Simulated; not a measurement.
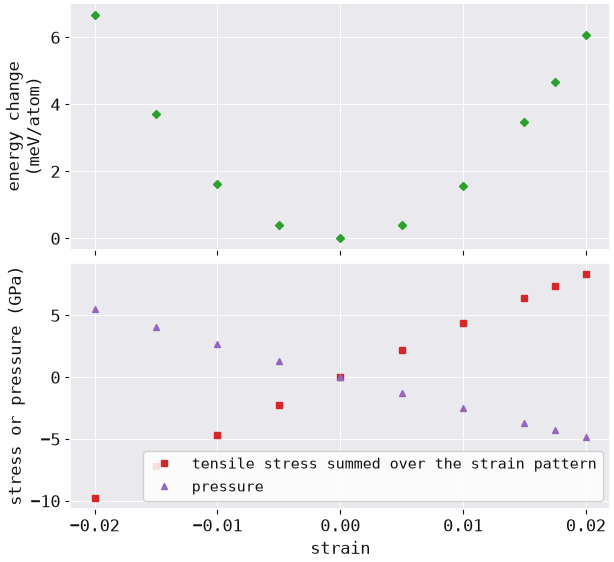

How it was computed, with an electronic-structure code: homogeneous strain of a crystal along one Voigt pattern with engineering shear, fractional coordinates fixed, by plane-wave density functional theory with PAW datasets, free energies less that of the undisturbed cell, pressure positive in compression; scalar-relativistic. Level: r2SCAN, no spin polarisation.

```tsv
setting	value
wave cutoff	500 eV
k mesh	6×6×6
occupations	Gaussian
smearing width	0.05 eV
k shift	(0, 0, 0) (mesh steps)
start	relaxed
strain pattern	(1, 0, 0, 0, 0, 0) (xx yy zz yz xz xy with engineering shear)
```

Structure:
```
CELL_PARAMETERS angstrom
3.60145 0.00000 0.00000
0.00000 3.60145 0.00000
0.00000 0.00000 5.22811
ATOMIC_POSITIONS crystal
Zr 0.00000 0.00000 0.00000
Zr 0.50000 0.50000 0.50000
O 0.00000 0.50000 0.19678
O 0.00000 0.50000 0.69678
O 0.50000 0.00000 0.30322
O 0.50000 0.00000 0.80322
```

**Figure.** Energy change, tensile stress summed over the strain pattern and pressure against strain for ZrO₂, space group P4_2/nmc (No. 137).

The energy rises on both sides of the starting structure, which is therefore the lowest of these points. The energy change is 6.68 meV/atom at strain −0.0200 and 6.06 meV/atom at 0.0200; the lowest computed point is at strain 0.0000 (0.00 meV/atom), in a single well. The tensile stress summed over the strain pattern rises from −9.7 GPa at strain −0.0200 to 8.4 GPa at 0.0200, and changes sign near 0.0000. The pressure falls from 5.5 GPa at strain −0.0200 to −4.8 GPa at 0.0200, and changes sign near −0.0001. The slope of stress against strain at the start, which at zero pressure is the clamped-ion constant C11, is 451 GPa.

Timing: 10 of the runs behind this (r2SCAN single point; inputs of 6 atoms) needed 30 to 54 s of wall time each (median 43 s), on one thread of Intel Xeon at 2.5 GHz (Skylake/Cascade Lake). Launch command: `dft run input.yaml --threads 1 --pin off --max-ram 2560MiB --backend cpu --events-out ev --progress --plain --runs-dir out`. The hosts were shared, and the program was a development build.
